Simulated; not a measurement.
Start from this file.

```
CELL_PARAMETERS angstrom
3.92626 0.00000 0.00000
0.00000 2.77630 2.77627
0.00000 -2.77630 2.77627
ATOMIC_POSITIONS crystal
Ba 0.00000 0.00000 0.00000
Ti 0.50000 0.50014 0.50014
O 0.50000 0.99964 0.49975
O 0.50000 0.49975 0.99964
O 0.00000 0.49975 0.49975
```

**What crystal do these data define?**

It has the composition BaTiO₃. Within 0.01 Å the space group is Pm-3m (No. 221), primitive cubic: cubic perovskite. The cell comprises 1 formula unit: 1 Ba, 1 Ti, 3 O. The polyhedra are TiO6 octahedra; they share corners. Each Ba has twelve O in a cuboctahedral arrangement at 2.77 Å. Ti sits among six O in an octahedral arrangement at 1.96 Å. Each O atom is coordinated by four Ba and two Ti in a distorted octahedral arrangement (2.78 Å to Ba, 1.96 Å to Ti). The bonds build a three-dimensional framework.

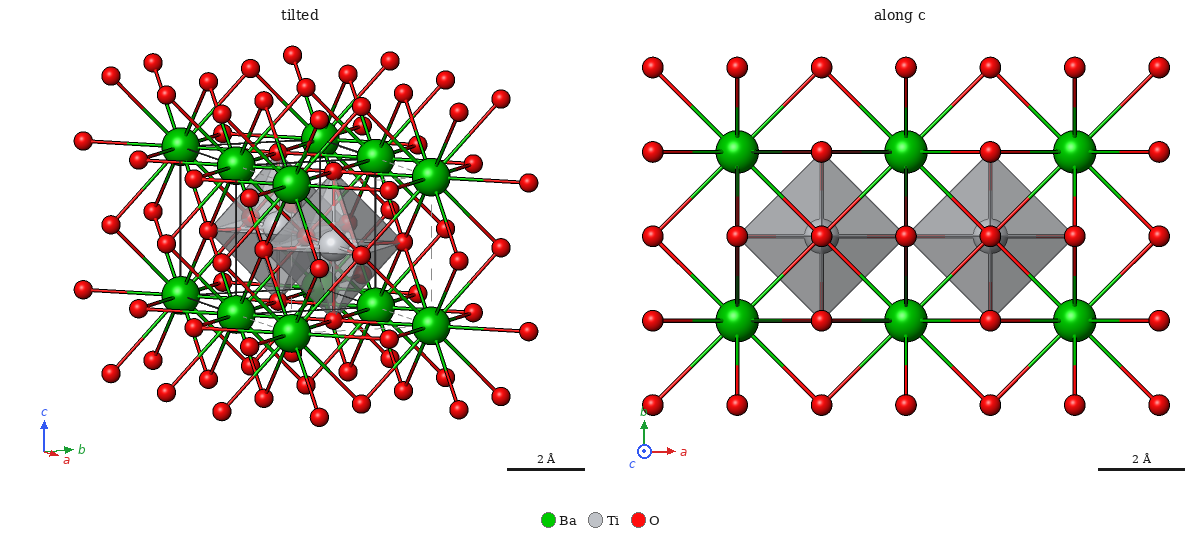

We look at a polyhedral model of the crystal slightly off an axis and along the c axis. The structure is repeated 2×1×1 times; solid lines mark one unit cell. A few atoms beyond the faces are included. Colours: barium green, titanium light grey, oxygen red.

Its origin is a structure listed in the Materials Project. Earlier steps of the study may have refined or changed the cell and positions. An electronic-structure calculation with the program was run on it.

At this level of theory the cell isn't at rest (compressed, at 12 GPa), so its distances can differ from those at equilibrium, the more so the softer the solid.

Timing: the run behind this (5 atoms in its input, 2 SCF iterations) needed 29 s of wall time on one thread of Intel Xeon 6975P-C (Granite Rapids), with a peak memory of 0.59 GiB. The command was `dft run input.yaml --threads 1 --pin off --max-ram 2560MiB --backend cpu --events-out ev --progress --plain --runs-dir out`. The host was shared, so the time is rough. The program was a development build.
